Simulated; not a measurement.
This input was run:

```yaml
crystal:
  lattice:
    - [3.258, 0.0, 0.0]
    - [0.0, 3.937, 0.0]
    - [0.0, 0.0, 7.803]
  atoms:
    - { symbol: Ti, position: [0.5, 0.0, 0.9] }
    - { symbol: Ti, position: [0.0, 0.5, 0.1] }
    - { symbol: Cl, position: [0.0, 0.0, 0.67] }
    - { symbol: Cl, position: [0.5, 0.5, 0.33] }
    - { symbol: "N", position: [0.0, 0.0, 0.05] }
    - { symbol: "N", position: [0.5, 0.5, 0.95] }
hamiltonian:
  xc: r2scan
  pseudopotentials: { kind: paw }
kpoints:
  mp_grid: { grid: [8, 7, 4] }
  band_path:
    path:
      - [[0.0, 0.0, 0.0], [0.5, 0.0, 0.0], [0.5, 0.5, 0.0], [0.0, 0.5, 0.0], [0.0, 0.0, 0.0], [0.0, 0.0, 0.5], [0.5, 0.0, 0.5], [0.5, 0.5, 0.5], [0.0, 0.5, 0.5], [0.0, 0.0, 0.5]]
      - [[0.0, 0.5, 0.0], [0.0, 0.5, 0.5]]
      - [[0.5, 0.0, 0.5], [0.5, 0.0, 0.0]]
      - [[0.5, 0.5, 0.0], [0.5, 0.5, 0.5]]
    npoints: 14
scf:
  occupations: { method: fermi_dirac, width: 0.05 }
  n_extra_bands: 15
output:
  forces: true
  stress: true
  eigenvalues: true
  fatbands: true
```

System: TiNCl, space group Pmmn (No. 59), 6 atoms in the cell.

r2SCAN, built-in PAW, no spin polarisation, no spin-orbit coupling, 8×7×4 k mesh, 500 eV cutoff, Fermi-Dirac smearing of 0.05 eV.

What will the band structure look like? The path is Γ–X–S–Y–Γ–Z–U–R–T–Z|Y–T|U–X|S–R.

The bands leave a gap. The gap along this path is 0.89 eV and direct: both edges lie at Γ. The top valence level at Γ is a single band, not degenerate (spin aside). The top valence band spans 2.4 eV and the lowest conduction band 1.4 eV. The direct gaps are 3.61 eV at Y, 4.62 eV at S and 4.48 eV at R.

The PAW data sets were made with another functional. LDA, GGA and most meta-GGA functionals understate gaps. In reduced coordinates of the cell that was run, X is (0.5, 0, 0), S is (0.5, 0.5, 0), Y is (0, 0.5, 0), Z is (0, 0, 0.5), U is (0.5, 0, 0.5), R is (0.5, 0.5, 0.5) and T is (0, 0.5, 0.5).

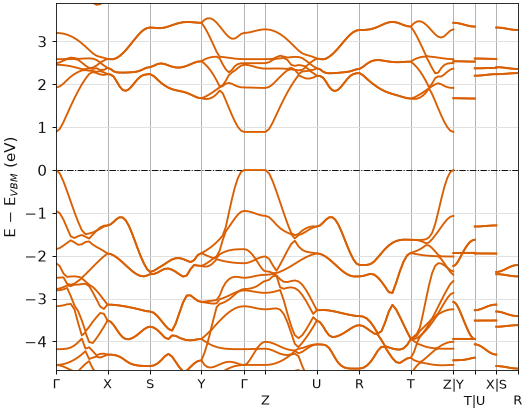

Band structure. Energies are counted from the top of the valence band.

Timing: the r2SCAN band structure behind this (6 atoms in its input) took 93 s of wall time on 2 threads of Intel Xeon at 2.5 GHz (Skylake/Cascade Lake), with a peak memory of 0.77 GiB. The command was `dft run input.yaml --threads 2 --pin off --max-ram 5632MiB --backend cpu --events-out ev --progress --plain --runs-dir out`. The host was shared with other jobs. The program was a development build.
